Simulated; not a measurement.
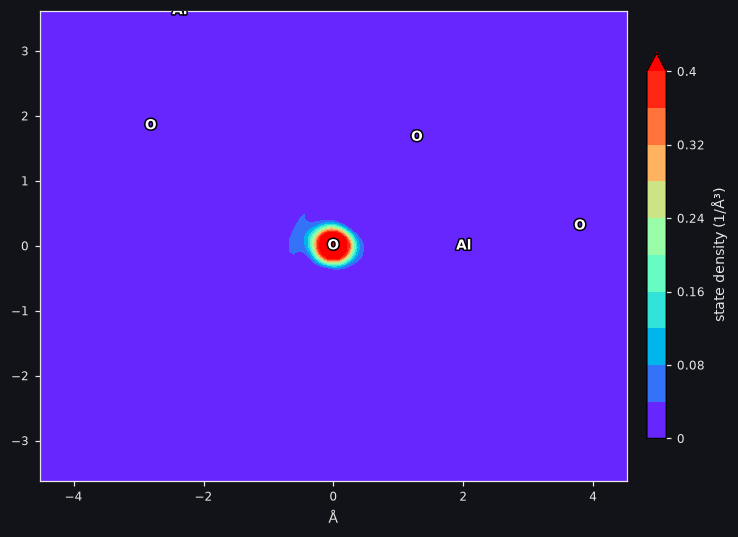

Figure. Interstitial O in Al2O3 (40-site supercell, relaxed). Density of the Kohn–Sham states between +0.49 and +0.59 eV from the Fermi level (set midway between the highest filled and lowest empty level), scaled to one electron: a map on a plane through the defect site (centre) and two of its neighbours; periodic copies of the defect may show near the edges.

Host space group C2/c; k mesh 2×2×2, Gaussian smearing of 0.05 eV; spin-polarised. The O atom has relaxed 0.7 Å away from where it was put; distances are from its end position. The host cell comes from a database of computed structures, not from a measurement. Periodic copies of the defect are only 7.7 Å apart, so its states may overlap. The defect started at one place with small seeded moments; other sites and spin states weren't tried.

Computed with DFT PBE, scalar-relativistic, plane waves, PAW.

Core electrons are frozen (PAW), so the fields are smoothed inside the atomic spheres.

**Describe this state.**

The state is localised: about 95 % of it stands above the even share that like atoms far from the site hold, and over 95 % lies on the 13 atoms within 3.0 Å of the site, out of 41. The largest shares are on the O atom at the site (70 %), one O atom 2.4 Å from the site (15 %) and one O atom 2.7 Å from the site (under 10 %).
- Shares are sums over atomic cells sized by the Bader volumes.
- Projected on a minimal set of atomic orbitals, a measure other than the cells, its character is O 2p (over 95 %).
- The window holds 1 spin-orbital, empty, all of one spin.
- The perfect supercell's gap on this k mesh is 4.6 eV (semilocal functionals narrow gaps, and a coarse mesh can miss the band edges).

Cost: 4 timed runs behind this (inputs of 40 to 41 atoms) took 9.8 s to 5.7 min of wall time each, on 4 threads of Arm Neoverse N1. Launch command: `dft run input.yaml --threads 4 --pin off --max-ram 10240MiB --backend cpu --events-out ev --progress --plain --runs-dir out`. The machines were shared, and the program was a development build.
